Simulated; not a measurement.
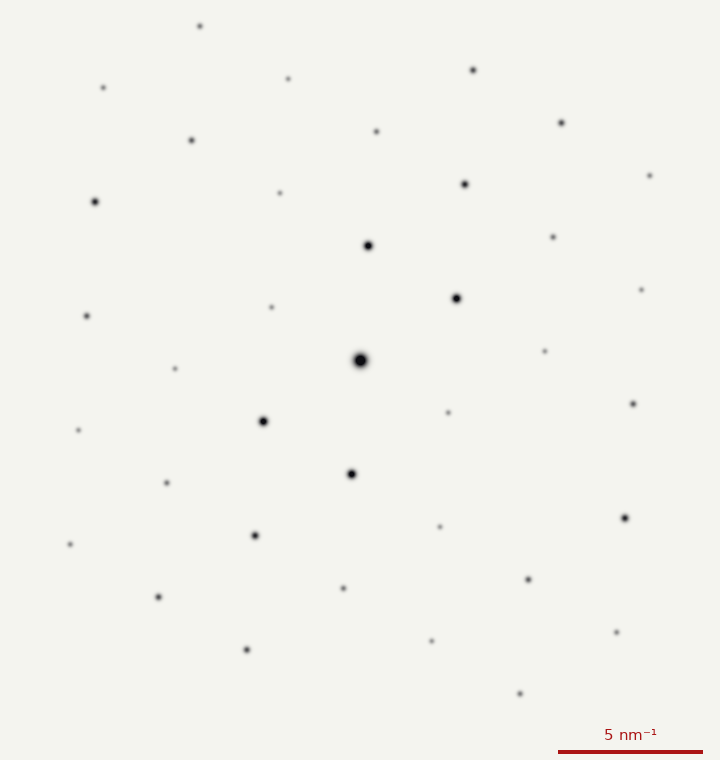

Computed electron diffraction pattern, 100 kV, single scattering only, B = 0.8 Å².

Q: Describe the geometry of this pattern.

A: The spots form a centred rectangular net whose two shortest vectors correspond to d = 2.79 Å and 2.50 Å, 63.3° apart.

Q: What is the point symmetry of the pattern, intensities included?

A: 2mm.

Q: Which crystal and zone produced it?

A: This cannot be fixed from one zone alone; the pattern is [201] of ScCuO2, space group P6_3/mmc (No. 194), a = 3.217 Å, c = 11.405 Å (hexagonal axes). The net vectors are 0 1 0 and 1 0 -2. Structure: the input geometry of an electronic-structure calculation (not necessarily at equilibrium).

Timing: the calculation behind this (8 atoms in its input) took 6 s (wall time) on 2 threads (processor not recorded). The program was a development build.
